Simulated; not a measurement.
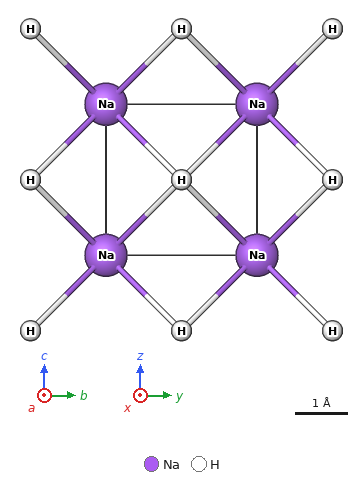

A scan of a crystal of NaH (Pm-3m): the cell is strained in shear in the yz plane, with the atoms kept at their fractional coordinates. x, y and z are the Cartesian axes of the input. The picture shows the reference cell. The picture is a ball-and-stick view of the cell of the calculation, seen along the a axis.

All numbers below come from DFT r2SCAN, scalar-relativistic, plane waves, PAW. (plane-wave cutoff 500 eV; k-point mesh 10 × 10 × 10; occupations gaussian; smearing width 0.05 eV; no spin polarisation). Energies (free energies at the smearing named) are counted from the cell as listed in its source, which wasn't relaxed.

Input file:
```yaml
crystal:
  lattice:
    - [2.955124, 0.0, 0.0]
    - [0.0, 2.955124, 0.0]
    - [0.0, 0.0, 2.955124]
  atoms:
    - { symbol: Na, position: [0.0, 0.0, 0.0] }
    - { symbol: H, position: [0.5, 0.5, 0.5] }
basis:
  ecutwfc: 500
kpoints:
  mp_grid: { grid: [10, 10, 10] }
hamiltonian:
  xc: r2scan
scf:
  occupations: { method: gaussian, width: 0.05 }
output:
  forces: true
  stress: true
  eigenvalues: true
```

### Give the energy at each point (the strain: −0.0600, −0.0450, −0.0300, −0.0150, 0.0000, 0.0075, 0.0150, 0.0225, 0.0300, 0.0375, 0.0450, 0.0525, 0.0600).

```
engineering shear strain  E − E(ref) (meV/atom)
                 −0.0600                  −0.72
                 −0.0450                  −0.41
                 −0.0300                  −0.18
                 −0.0150                  −0.05
                  0.0000                   0.00
                  0.0075                  −0.01
                  0.0150                  −0.05
                  0.0225                  −0.10
                  0.0300                  −0.18
                  0.0375                  −0.28
                  0.0450                  −0.41
                  0.0525                  −0.55
                  0.0600                  −0.72
```

Points that are alike by symmetry were computed once.

Of the computed points the lowest is at the strain −0.06 and 0.06 (by symmetry), −0.72 meV/atom. A local maximum lies at 0.00 (0.00 meV/atom). The energy is still falling at the end of the range, so the minimum along this coordinate lies there or beyond. At the ends of the scan the energy is −0.72 meV/atom (−0.06) and −0.72 meV/atom (0.06). The curvature at zero strain, (1/V) d²E/dε², is about -5.1 GPa; it is C₄₄ with clamped ions, and its negative sign marks an elastic instability. The distortion takes the space group from Pm-3m to Cmmm. At the strain −0.06 the cell of the drawing goes b 2.955 → 2.956 Å, c 2.955 → 2.956 Å, α 90.0° → 93.4°.

Timing: 9 of the runs behind this (r2SCAN single point; inputs of 2 atoms) took 4.2 to 11 s of wall time each (median 11 s), on one thread (processor not recorded). The program was a development build.
